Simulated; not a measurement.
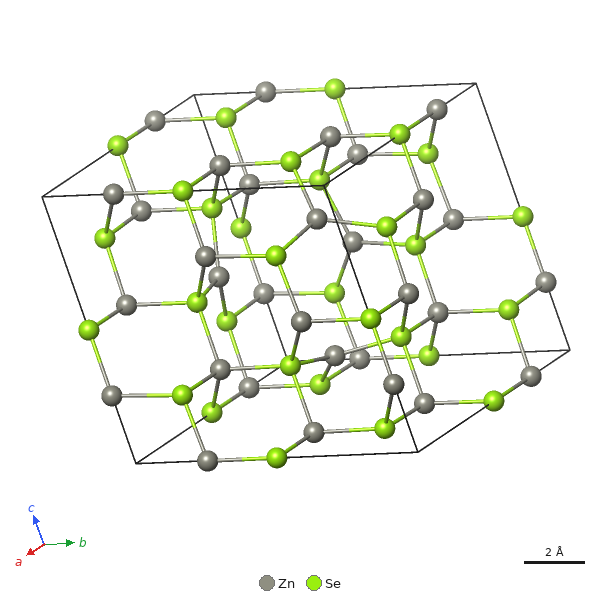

Drawn in the ball-and-stick manner and seen from a general direction. The wireframe shows the supercell. The host is ZnSe, in a cell of 32 sites, and the cell carries a charge of +2.

### Describe the defect.

A selenium vacancy. Around the empty site lie four Zn at about 3.0 Å.

All computed values are from DFT PBEsol, scalar-relativistic, plane waves, PAW. Settings: 420 eV cutoff, the zone sampled with 2×2×2 points, Gaussian smearing of 0.02 eV, collinear spins.

### Does the defect leave unpaired spin?

No net moment in this solution.

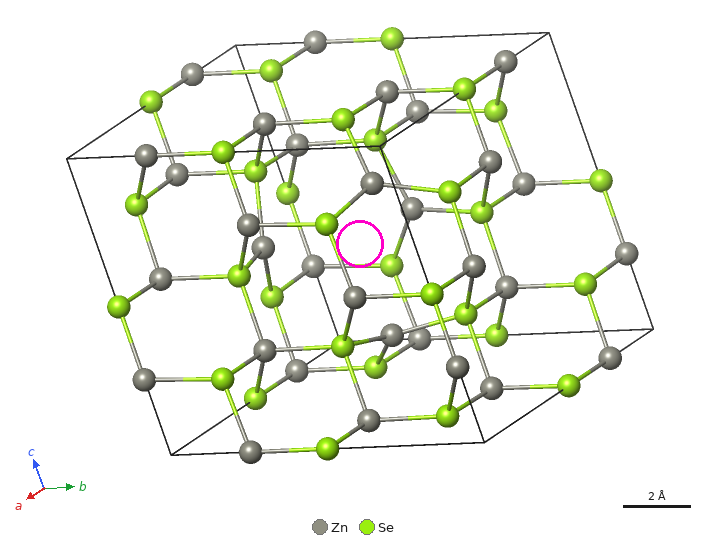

The same cell with a ring at the defect's site.

The atoms were relaxed in the host's cell with the program, DFT PBEsol, scalar-relativistic, plane waves, PAW.

Run time: a run of the PBEsol relaxation behind this (31 atoms in its input) took 5.3 min of wall time on 8 threads of Arm Neoverse V1, with a peak memory of 6.3 GiB. The machine was shared with other jobs. The program was a development build.
